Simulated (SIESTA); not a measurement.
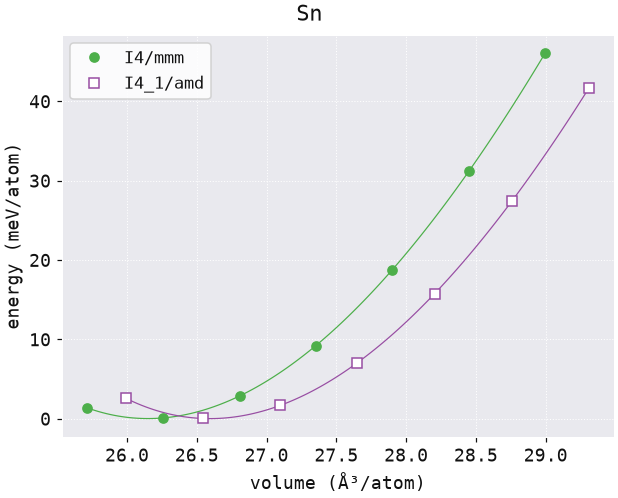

Plotted: energy against volume, with one curve for each structure, for Sn. Each energy curve has its own zero, so the curves don't rank the structures.

Calculation (SIESTA 5.4.2): DFT in numerical atomic orbitals with pseudopotentials, no spin polarisation; energies at scaled volumes of the given cell, shape and fractions fixed, counted from the fit's minimum, third-order Birch-Murnaghan fit. Level: LDA.

- occupations: Fermi–Dirac
- smearing width: 0.05 eV
- potentials: PseudoDojo 0.4 standard, converted to PSML, two zetas on semicore shells

Settings that differ: I4/mmm: k mesh 10×10×10; I4_1/amd: k mesh 9×9×9.

**Order the curves by fitted equilibrium volume, smallest first.**

I4/mmm 26.149, I4_1/amd 26.593 Å³/atom.

Limits of the calculation: mulliken charges mean little with such far-reaching orbitals; the atomic fractions, and in a volume scan the shape, are frozen while scaling, which makes layered, chain and framework solids too stiff.

Run times: of two timed runs behind this (LDA equation of state), the shorter took 3.3 min of wall time and the longer 9.7 min, on one thread of Arm Neoverse V1. The hosts were shared with other jobs.
